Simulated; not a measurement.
# Si (R-3): single point with PBE0

Aim: the single point of Si with PBE0.

Program: an electronic-structure code. These are calculated values, not measurements. Logs are shortened: lines on timing, memory, paths and dates and some standing lists are left out, and cuts for length are marked.

## 1. The structure

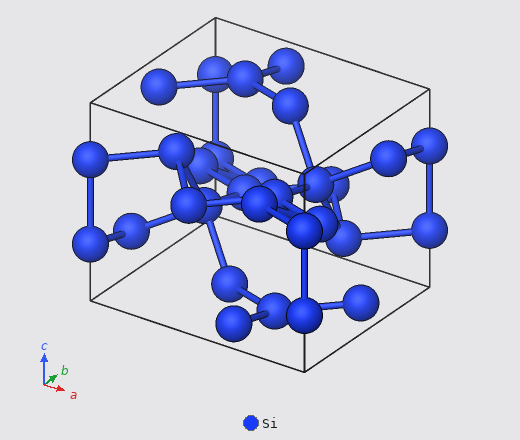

The structure, seen slightly off an axis (silicon blue).

This isn't the form of Si at room conditions, which is diamond.

## 2. Single point, PBE0

input

```
crystal:
  lattice:
    - [4.7132352766, 2.7211876557, 1.8839989006]
    - [-4.7132352766, 2.7211876557, 1.8839989006]
    - [0.0, -5.4423753114, 1.8839989006]
  atoms:
    - { symbol: Si, position: [0.5187605, 0.01710242, 0.71491061] }
    - { symbol: Si, position: [0.28715485, 0.28715485, 0.28715485] }
    - { symbol: Si, position: [0.71491061, 0.5187605, 0.01710242] }
    - { symbol: Si, position: [0.4812395, 0.98289758, 0.28508939] }
    - { symbol: Si, position: [0.28508939, 0.4812395, 0.98289758] }
    - { symbol: Si, position: [0.71284515, 0.71284515, 0.71284515] }
    - { symbol: Si, position: [0.98289758, 0.28508939, 0.4812395] }
    - { symbol: Si, position: [0.01710242, 0.71491061, 0.5187605] }
hamiltonian:
  xc: pbe0
  pseudopotentials: { kind: paw }
kpoints:
  mp_grid: { grid: [4, 4, 4] }
scf:
  occupations: { method: fermi_dirac, width: 0.05 }
output:
  forces: true
  stress: true
  eigenvalues: true
```

Potentials or basis: built-in PAW.

The program printed:

```text
Warning: output.stress: scf.convergence.dr2_threshold = 1e-7 eV (the SCF's general default) is looser than the 8e-10 eV advised for a printed stress (1e-10 eV for each atom of the cell: 8). What an SCF threshold leaves in a stress goes as its square root, and in the free energy as the threshold itself, and one threshold admits the most on a small cell: of the crystals measured, under no hybrid functional and no lock of the moments, on runs that ended without the residual-converged pass, on stresses that held no estimate of that error, the worst erred by over 100 MPa in a component at 1e-7 eV an atom and by under 5 at 1e-10. Set scf.convergence.dr2_threshold to 8e-10 eV or tighter. The threshold is an SCF's pass mark: one that does not reach it within its budget of iterations ends unconverged, or closes short of it on a stop that the run arms, and scf.convergence.dr2_threshold's page says what that costs each kind of run
Warning: output.stress: scf.exx.energy_threshold = 1e-6 eV is looser than the 8e-8 eV advised for a stress under a hybrid functional (1e-8 eV for each atom of the cell: 8). Every SCF of the exchange loop can meet its threshold on dr2 while the loop round them stops early: no threshold on dr2 bounds what that leaves in the stress. Set scf.exx.energy_threshold to 8e-8 eV or tighter. The threshold is the loop's pass mark: a loop that does not reach it within its budget of cycles ends unconverged, and scf.exx.energy_threshold's page has the law
GPUs: using 1 of 1 available (devices: 1).
Engine: dft, x86_64-unknown-linux-gnu
Pseudopotentials: kind: paw
Pseudopotential: Si, paw, valence charge 4, recommended cutoff 420 eV (normal), Si.paw
Functional definition: PBE0
  parameter a = 0.25
  parameter kappa = 0.804
  parameter beta = 0.06672455060314922
  exchange = (1 - a)*pbe_x(kappa = kappa, mu = beta*pi^2/3) + a*exact_x
  correlation = pbe_c(beta = beta)
device memory: the entry about to start is reckoned to put 1.0 GiB on a device that reports 67.9 GiB free (of which the cap on the GPU budget leaves the run 18.0 GiB)
GPU FFT provider: cuFFT
GPU libraries: cuBLAS 13.8.2, cuFFT 12.4.0, cuSOLVER 12.3.4
Crystal: 8 atoms, lattice volume = 144.980 Å³
Basis set: ecut = 420 eV, 2851 PW (Γ), exchange–correlation on 80×80×80 points (8 copies of the dense FFT grid, shifted against one another)
Bands: 24, of which v1, the nominal top of the filled ones, is band 16 counted from 1 (15 counted from 0)
Symmetry: 6 space group operations
Space group: R-3 (ITA 148), of the structure as read, at distance tolerance 5.3e-5 Å
k-points: 14 of 64
Non-local potential: Si, projectors of the file, l = 0: 2, l = 1: 2, l = 2: 2
PAW form: soft (Blöchl's): semilocal exchange-correlation on the pseudo side does not see the compensation charge
PAW frozen core: Si, regenerated for the run's functional, and the local potential with it (the file was generated under x = pbe(κ = 0.804, μ = 0.2195149727645171), c = pbe(β = 0.06672455060314922))
PAW one-centre angular grid: Si, 110 points (default); XC on 64 Gauss nodes
Initial density: superposition of atomic densities (neutral atoms: chi_scale 0, normalization atom), corrected by the library's trained network
Initial wavefunctions: pseudopotential atomic-orbital guess
GPU buffer pool allocated for 64000 grid points (all kernels)
GPU transforms: local potential and band sums: pruned to the plane-wave sphere, on 40×40×40
Functional: x = pbe(κ = 0.804, μ = 0.2195149727645171), c = pbe(β = 0.06672455060314922), warm-up for x = 0.75 pbe(κ = 0.804, μ = 0.2195149727645171) + 0.25 exact, c = pbe(β = 0.06672455060314922)
SCF iter   1: F=—  HF=-5085.186939 eV  |F-HF|=—  |Δ(HF+E_count)|=         —  Δρ=2.27e-3  dr2=8.28e-3  ethr=1.77e-3  ⟨swp⟩=11.6  Hψ=2006  notcnv=0
preconditioner: auto → none  [insulator: Δε(μ)=0.162 eV  Ē_g=7.777 eV  σ=0.050 eV  W_gap=0.56  n_scr=18 (ndim 8)  ℏωp=17.4 eV  f_vac=0.000  D(μ)=0.51/eV (n_scr^D=0)]
SCF iter   2: F=—  HF=-5085.187147 eV  |F-HF|=—  |Δ(HF+E_count)|=   2.08e-4  Δρ=1.06e-3  dr2=1.37e-3  ethr=2.59e-5  ⟨swp⟩=4.2  Hψ=901  notcnv=0  defer=1
SCF iter   3: F=—  HF=-5085.187347 eV  |F-HF|=—  |Δ(HF+E_count)|=   2.00e-4  Δρ=4.64e-4  dr2=2.55e-4  ethr=4.29e-6  ⟨swp⟩=3.0  Hψ=640  notcnv=0
iter 4 solved again at ethr=2.82e-8 eV; its pass at ethr=7.98e-7 eV (dr2=9.04e-6 eV) is discarded
SCF iter   4: F=—  HF=-5085.187433 eV  |F-HF|=—  |Δ(HF+E_count)|=   8.64e-5  Δρ=7.89e-5  dr2=1.15e-5  ethr=2.82e-8  ⟨swp⟩=4.0  Hψ=1481  notcnv=0
eigensolver tolerance schedule calibrated: the retry pair's looser diagonalisation under-reported the residual by θ = 0.22 (0.15/decade); ethr = c·dr2/N_el runs at the constant in force after the calibration composes with the one it found (an armed cap, an earlier calibration), c = 4.4e-2
SCF iter   5: F=—  HF=-5085.187436 eV  |F-HF|=—  |Δ(HF+E_count)|=   2.44e-6  Δρ=3.18e-5  dr2=2.47e-6  ethr=1.61e-8  ⟨swp⟩=3.5  Hψ=771  notcnv=0
SCF iter   6: F=—  HF=-5085.187436 eV  |F-HF|=—  |Δ(HF+E_count)|=   1.78e-7  Δρ=8.89e-6  dr2=8.09e-8  ethr=3.44e-9  ⟨swp⟩=3.1  Hψ=735  notcnv=0
SCF iter   7: F=—  HF=-5085.187436 eV  |F-HF|=—  |Δ(HF+E_count)|=   5.90e-8  Δρ=1.99e-6  dr2=3.65e-9  ethr=1.13e-10  ⟨swp⟩=3.9  Hψ=823  notcnv=0
SCF iter   8: F=-5085.187436 eV  HF=-5085.187436 eV  |F-HF|=2.82e-11  |Δ(HF+E_count)|=   4.18e-9  Δρ=3.10e-7  dr2=1.91e-10  ethr=5.08e-12  ⟨swp⟩=3.4  Hψ=797  notcnv=0
SCF 1 converged in 8 iterations: F = -5085.187436 eV  dr2 = 1.91e-10
device memory: the entry about to start is reckoned to put 1.5 GiB (of the 1.7 GiB reckoned in all, the device holds 0.1 GiB already) on a device that reports 67.0 GiB free (of which the cap on the GPU budget leaves the run 17.9 GiB)
GPU FFT provider: cuFFT
GPU libraries: cuBLAS 13.8.2, cuFFT 12.4.0, cuSOLVER 12.3.4
Initial density: handed on by an earlier stage of this run
Initial wavefunctions: those handed on with the density
GPU buffer pool allocated for 64000 grid points (all kernels)
GPU transforms: local potential and band sums: pruned to the plane-wave sphere, on 40×40×40
[... 28 lines left out ...]
hybrid outer 2: dexx = +3.695e-3 eV, tail = 2.54e-3 eV, Δε = 4.28e-1 eV (about 3.36e-2 eV left of the loop's levels), ΔF = 4.74e-2 eV/Å (tail 2.41e-2)
GPU FFT provider: cuFFT
GPU libraries: cuBLAS 13.8.2, cuFFT 12.4.0, cuSOLVER 12.3.4
GPU buffer pool allocated for 64000 grid points (all kernels)
GPU transforms: local potential and band sums: pruned to the plane-wave sphere, on 40×40×40
Exchange kernel: α = 0.2500, full range, Wigner–Seitz truncation, v(0) = 15310.0582 eV·Å³, q-mesh 4×4×4, nearest image of the exchange supercell L = 22.61 Å, pair-density grid 24×24×24, without the augmentation charges, whose exchange is taken in its separable form by FFT convolution over the k-point mesh (sized by the pseudopotential files, 32×32×32 at the most), smooth part of the exact exchange by density-matrix convolution in up to 2.38 GiB of GPU memory as planned if the GPU has room (build and FFT work areas not counted)
Frozen-core exchange: fock
SCF iter   1: F=—  HF=-5090.258221 eV  |F-HF|=—  |Δ(HF+E_count)|=         —  Δρ=5.10e-5  dr2=2.83e-5  ethr=2.28e-6  ⟨swp⟩=5.2  Hψ=850  notcnv=0
preconditioner: auto → none  [insulator: Δε(μ)=0.867 eV  Ē_g=9.733 eV  σ=0.050 eV  W_gap=1.00  n_scr=18 (ndim 8)  ℏωp=17.4 eV  f_vac=0.000  D(μ)=0.00/eV (n_scr^D=0)]
SCF iter   2: F=—  HF=-5090.258220 eV  |F-HF|=—  |Δ(HF+E_count)|=   7.32e-7  Δρ=2.00e-5  dr2=2.47e-5  ethr=5.64e-9  ⟨swp⟩=3.9  Hψ=862  notcnv=0
SCF iter   3: F=—  HF=-5090.258570 eV  |F-HF|=—  |Δ(HF+E_count)|=   3.50e-4  Δρ=1.21e-5  dr2=7.08e-7  ethr=3.93e-10  ⟨swp⟩=5.4  Hψ=1315  notcnv=0  defer=2
SCF iter   4: F=—  HF=-5090.258570 eV  |F-HF|=—  |Δ(HF+E_count)|=   1.64e-7  Δρ=5.71e-6  dr2=2.47e-7  ethr=3.93e-10  ⟨swp⟩=3.6  Hψ=774  notcnv=0
SCF iter   5: F=—  HF=-5090.258571 eV  |F-HF|=—  |Δ(HF+E_count)|=   1.76e-6  Δρ=3.53e-6  dr2=2.40e-8  ethr=3.98e-11  ⟨swp⟩=5.9  Hψ=1251  notcnv=0  defer=1
SCF iter   6: F=—  HF=-5090.258571 eV  |F-HF|=—  |Δ(HF+E_count)|=   4.93e-9  Δρ=9.34e-7  dr2=9.71e-9  ethr=2.18e-11  ⟨swp⟩=3.1  Hψ=739  notcnv=0
SCF iter   7: F=—  HF=-5090.258571 eV  |F-HF|=—  |Δ(HF+E_count)|=  6.80e-10  Δρ=2.33e-7  dr2=7.44e-9  ethr=2.94e-12  ⟨swp⟩=3.0  Hψ=736  notcnv=0
Mixer restart at iter 7: flushing history
SCF iter   8: F=—  HF=-5090.258571 eV  |F-HF|=—  |Δ(HF+E_count)|=   4.38e-8  Δρ=8.75e-7  dr2=1.83e-9  ethr=1.00e-12  ⟨swp⟩=5.0  Hψ=1085  notcnv=0
SCF iter   9: F=-5090.258571 eV  HF=-5090.258571 eV  |F-HF|=2.10e-10  |Δ(HF+E_count)|=   1.67e-9  Δρ=3.93e-7  dr2=3.35e-10  ethr=1.00e-12  ⟨swp⟩=4.1  Hψ=897  notcnv=0
SCF 4 converged in 9 iterations: F = -5090.258571 eV  dr2 = 3.35e-10
  Residual-converged pass: ⟨swp⟩=3.0  Hψ=666  notcnv=0  max |occ|·‖R‖ = 2.5e-7 eV (tolerance 2.7e-7 eV)  dr2=3.35e-10  dr2_onsite=3.88e-12  max |Δocc| = 1.7e-16
hybrid outer 3: dexx = +5.819e-6 eV, tail = 3.47e-6 eV, Δε = 2.42e-3 eV (about 1.70e-5 eV left of the loop's levels), ΔF = 2.07e-3 eV/Å (tail 1.05e-3)
GPU FFT provider: cuFFT
GPU libraries: cuBLAS 13.8.2, cuFFT 12.4.0, cuSOLVER 12.3.4
GPU buffer pool allocated for 64000 grid points (all kernels)
GPU transforms: local potential and band sums: pruned to the plane-wave sphere, on 40×40×40
Exchange kernel: α = 0.2500, full range, Wigner–Seitz truncation, v(0) = 15310.0582 eV·Å³, q-mesh 4×4×4, nearest image of the exchange supercell L = 22.61 Å, pair-density grid 24×24×24, without the augmentation charges, whose exchange is taken in its separable form by FFT convolution over the k-point mesh (sized by the pseudopotential files, 32×32×32 at the most), smooth part of the exact exchange by density-matrix convolution in up to 2.38 GiB of GPU memory as planned if the GPU has room (build and FFT work areas not counted)
Frozen-core exchange: fock
SCF iter   1: F=—  HF=-5090.258571 eV  |F-HF|=—  |Δ(HF+E_count)|=         —  Δρ=4.44e-7  dr2=4.49e-10  ethr=2.40e-11  ⟨swp⟩=10.9  Hψ=1137  notcnv=0
SCF iter   2: F=-5090.258571 eV  HF=-5090.258571 eV  |F-HF|=1.91e-11  |Δ(HF+E_count)|=  1.27e-10  Δρ=1.99e-7  dr2=5.09e-11  ethr=1.00e-12  ⟨swp⟩=3.0  Hψ=708  notcnv=0
SCF 5 converged in 2 iterations: F = -5090.258571 eV  dr2 = 5.09e-11
  Residual-converged pass: ⟨swp⟩=3.0  Hψ=780  notcnv=0  max |occ|·‖R‖ = 2.0e-7 eV (tolerance 2.7e-7 eV)  dr2=5.24e-11  dr2_onsite=9.60e-13  max |Δocc| = 4.4e-16
hybrid outer 4: dexx = +4.484e-11 eV, tail = 1.04e-10 eV, Δε = 1.07e-5 eV (about 4.06e-6 eV left of the loop's levels), ΔF = 1.57e-5 eV/Å (tail 1.71e-5)
hybrid SCF converged: 4 outer / 20 inner (+8 warm-up), last move |dexx| = 4.48e-11 eV, tail = 1.04e-10 eV
Stability not checked: this state was not tested for a lower state beside it, because the functional holds exact exchange (a hybrid, or Hartree-Fock), whose exchange loop this test does not read (fock_operator; see scf.lower_state_search)
Free energy (F): -5090.258571 eV
Frozen-core exchange: fock
Harris-Foulkes:  -5090.258571 eV  (|F-HF|=1.91e-11)
Internal energy: -5090.258559 eV  (E = F + TS)
E sigma→0 (E₀):  -5090.258565 eV
Entropy (-TS):   -0.000013 eV (-0.002 meV/atom)
Fermi energy:    7.557654 eV
--- Per-component energies (eV) ---
  E_band       = 32.050290
  E_kinetic    = 323.007901
  E_local      = -139.711105  (includes V_loc(G=0)·N_el)
  E_nonlocal   = 201.126342
  E_hartree    = 40.389535
  E_xc         = -342.962416
  E_vxc        = -292.858184  (∫ρ·V_xc dr)
  E_exx        = -57.146963  (= α·E_x^exact, valence–valence)
  E_paw        = -4147.527145  (= ΣΔE_a)
  E_vpaw       = -25.999849  (= ΣTr[D̂ρ^β])
  E_aug_tail   = 0.000049  (compensation charges beyond the density's cutoff)
  E_ewald      = -966.981866
  E_core_change = -0.452891  (= ΣΔE_core)
  E_smearing   = -0.000013  (= −TS)
  E_closure    = 0.000000  (closes the sum)
  Σ components = -5090.258571   (vs F -5090.258571, Δ=9.09e-13)
--- Forces (eV/Å), atoms counted from 1 ---
  atom   1  Si     0.00544370     0.03244387     0.00809683
  atom   2  Si     0.00000000    -0.00000000     0.08348625
  atom   3  Si    -0.03081907    -0.01150755     0.00809683
  atom   4  Si    -0.00544370    -0.03244387    -0.00809683
  atom   5  Si     0.03081907     0.01150755    -0.00809683
  atom   6  Si    -0.00000000     0.00000000    -0.08348625
  atom   7  Si    -0.02537537     0.02093632    -0.00809683
  atom   8  Si     0.02537537    -0.02093632     0.00809683
  max |Σ_I F_I| component: 2.26e-17 eV/Å
--- Stress (GPa, compression-positive) ---
       -1.159216       0.000000       0.000000
       -0.000000      -1.159216      -0.000000
        0.000000      -0.000000      -0.683876
  P = ⅓ Tr σ = -1.0008 GPa (-10.008 kbar)
--- Band table (eV; the first three rows and the last of 14) ---
  k-point 0: bands = ["-7.3185", "-2.3541", "-1.9281", "-1.9281", "-1.6411", "-0.3286", "-0.3286", "-0.1914", "1.5205", "1.5205", "2.1344", "2.5004", "2.5004", "5.4578", "5.4578", "6.0425", "9.9861", "10.2400", "10.2400", "12.4446", "12.4446", "13.1941", "13.4700", "13.4700"]
  k-point 1: bands = ["-6.9068", "-3.5893", "-2.7697", "-2.2513", "-1.8616", "-0.6348", "0.1078", "1.1069", "1.2805", "2.4657", "3.2878", "3.6639", "4.2122", "4.4534", "4.6041", "5.8302", "9.8906", "10.2423", "10.7035", "11.0375", "11.7229", "11.9274", "12.3694", "12.6959"]
  k-point 2: bands = ["-6.0144", "-5.1535", "-3.0930", "-2.5616", "-2.0184", "-0.9158", "1.0882", "1.3710", "2.1084", "2.3058", "4.2112", "4.2440", "4.9647", "5.1077", "5.4372", "5.8116", "8.0013", "9.0807", "10.2343", "10.4189", "10.4701", "10.8184", "12.0204", "12.7425"]
  k-point 13: bands = ["-4.6196", "-4.6196", "-4.3635", "-3.4358", "-2.8736", "-2.8736", "2.2718", "3.2759", "3.2759", "3.2793", "3.7393", "3.7393", "4.4050", "4.8695", "7.1343", "7.1343", "9.8381", "10.6843", "11.0231", "11.0231", "11.2230", "11.2230", "11.2635", "11.5289"]
```

It took 25 s on 1 × NVIDIA H100 80GB HBM3 with 2 threads of AMD EPYC 7R13 (Zen 3), shared host; peak memory 2 GiB.

What came out:

```
Free energy            : -5090.2586 eV
Pressure               : -1.0 GPa
Largest force          : 0.083 eV/Å
Band gap on the k mesh : 0.87 eV, indirect (least direct gap 2.19 eV)
```

Forces in eV/Å, atoms in the order of the input:
```
Si   0.005  0.032  0.008
Si   0.000  0.000  0.083
Si  -0.031 -0.012  0.008
Si  -0.005 -0.032 -0.008
Si   0.031  0.012 -0.008
Si   0.000  0.000 -0.083
Si  -0.025  0.021 -0.008
Si   0.025 -0.021  0.008
```

Caveat: the PAW data sets come from PBE, with cores solved anew for the run's functional, which leaves a small shift of forces and pressure; the thresholds are loose for stress.
